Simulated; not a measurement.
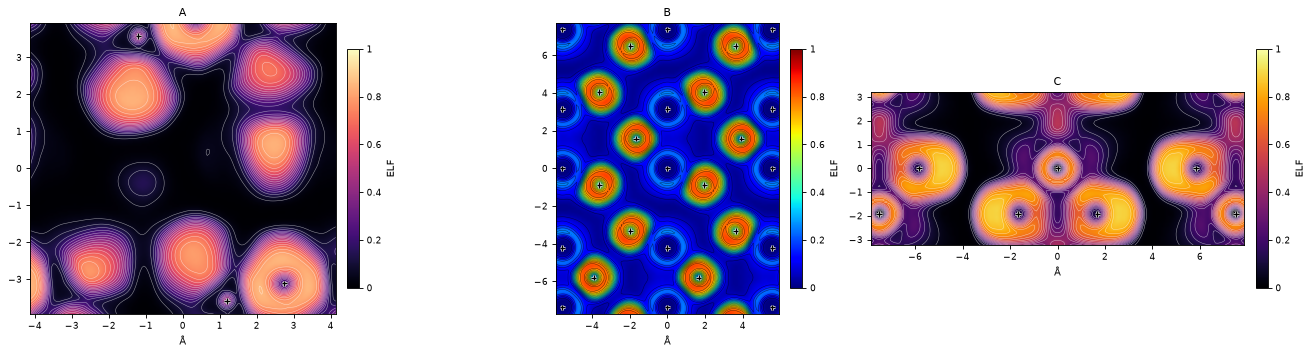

The ELF of 3 systems, each on a plane through atoms (crosses mark nuclei in the plane).

These are results of an electronic-structure code, DFT PBE, scalar-relativistic, plane waves, PAW, not measurements.

System 1: SiO₂, the (111) plane of the conventional cell. Space group P6₂22; a cell that goes back to a database of computed crystals (as listed there, or changed since), not necessarily the ambient phase.

System 2: In₂O₃, the (010) plane of the conventional cell. Space group R-3c; a cell that goes back to a database of computed crystals (as listed there, or changed since), not necessarily the ambient phase.

```
In O
1.0
     5.57524    0.00000    0.00000
    -2.78762    4.82830    0.00000
     0.00000    0.00000   14.75709
In O
12 18
Cartesian
  0.0000 0.0000 2.1073
  2.7876 1.6094 7.0263
  0.0000 3.2189 11.9453
  0.0000 3.2189 0.3523
  0.0000 0.0000 5.2712
  2.7876 1.6094 10.1904
  2.7876 1.6094 2.8118
  0.0000 3.2189 7.7308
  0.0000 0.0000 12.6498
  0.0000 3.2189 4.5667
  0.0000 0.0000 9.4859
  2.7876 1.6094 14.4048
  0.8267 1.4319 3.6893
  3.6143 3.0413 8.6083
  0.8267 4.6508 13.5274
  -1.9609 3.3964 3.6893
  3.6143 0.1775 8.6083
  0.8267 1.7870 13.5274
  3.9218 0.0000 3.6893
  1.1342 1.6094 8.6083
  -1.6534 3.2189 13.5274
  1.9609 0.1775 1.2297
  -0.8267 1.7870 6.1488
  1.9609 3.3964 11.0678
  4.4410 1.6094 1.2297
  1.6534 3.2189 6.1488
  1.6534 0.0000 11.0678
  1.9609 3.0413 1.2297
  -0.8267 4.6508 6.1488
  -0.8267 1.4319 11.0678
```

System 3: WSe₂, the (110) plane of the conventional cell. Space group P6₃/mmc; a cell that goes back to a database of computed crystals (as listed there, or changed since), not necessarily the ambient phase.

> Which map belongs to which system?

Panel A is system 1, SiO₂: the plane holds Si and O. Si–O (1.62 Å): the ELF peaks at about 0.85 between the atoms: a short, strongly polar bond. Panel B is system 2, In₂O₃: the plane holds In and O. In–O (2.16 Å): the ELF peaks at about 0.80 in the valence shell of O, 0.6 Å from its nucleus, and is about 0.15 at the midpoint (no shared electron pair shows on this line). Panel C is system 3, WSe₂: the plane holds W and Se. W–Se (2.55 Å): the ELF is about 0.55 at the midpoint.

Time and hardware: 3 timed runs behind this (PBE cell relaxation; inputs of 6 to 10 atoms) needed 18 to 85 s of wall time each, on 2 to 4 threads of Arm Neoverse V1. Launch command of the longest: `dft run input.yaml --threads 2 --pin off --max-ram 5120MiB --backend cpu --events-out ev --progress --plain --runs-dir out`. The hosts were shared with other jobs. The program was a development build.
